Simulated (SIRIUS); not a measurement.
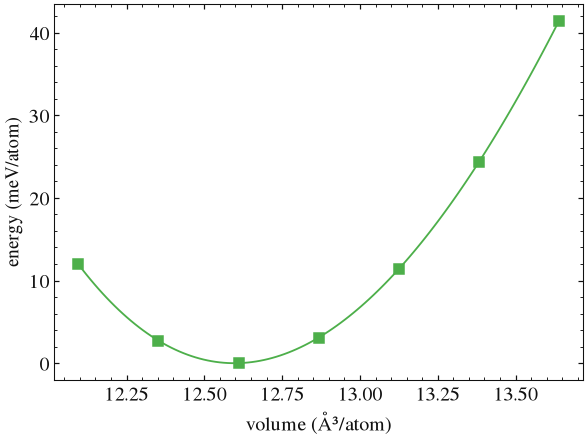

The picture above shows the energy against volume.

Calculation (SIRIUS 7.12.0): plane-wave DFT, no spin polarisation; energies at scaled volumes of the given cell, shape and fractions fixed, counted from the fit's minimum, third-order Birch-Murnaghan fit. Level: PBEsol.

Question: For which of these solids was it computed?
A. HfTe₂, P-3m1 (No. 164)
B. PbI₂, P-3m1 (No. 164)
C. BaTiO₃, Amm2 (No. 38)
D. Bi, R-3m (No. 166)

Answer: C, BaTiO₃: energy from 0.01 meV/atom to 41.40 meV/atom, V0 12.6 Å³/atom, B0 178 GPa. The others give: HfTe₂, energy from 0.49 meV/atom to 47.57 meV/atom, V0 31.34 Å³/atom, B0 63.4 GPa; Bi, energy from 0.18 meV/atom to 20.97 meV/atom, V0 34.87 Å³/atom, B0 49.8 GPa; PbI₂, energy from 0.04 meV/atom to 16.13 meV/atom, V0 41.93 Å³/atom, B0 27.3 GPa.

For BaTiO₃, limits of the calculation: this release of the barium file is off; the atomic fractions, and in a volume scan the shape, are frozen while scaling, which makes layered, chain and framework solids too stiff.

For Bi, limits of the calculation: spin-orbit coupling left out, heavy elements; the atomic fractions, and in a volume scan the shape, are frozen while scaling, which makes layered, chain and framework solids too stiff.

For HfTe₂, limits of the calculation: the atomic fractions, and in a volume scan the shape, are frozen while scaling, which makes layered, chain and framework solids too stiff.

For PbI₂, limits of the calculation: spin-orbit coupling left out, heavy elements; the atomic fractions, and in a volume scan the shape, are frozen while scaling, which makes layered, chain and framework solids too stiff.

Time and hardware: 4 timed runs behind this (PBEsol equation of state; inputs of 2 to 5 atoms) needed 2.7 to 13 min of wall time each, on 4 threads of Intel Xeon 6975P-C (Granite Rapids) or Intel Xeon Platinum 8259CL (Skylake/Cascade Lake). The hosts were shared with other jobs, which can slow a run.
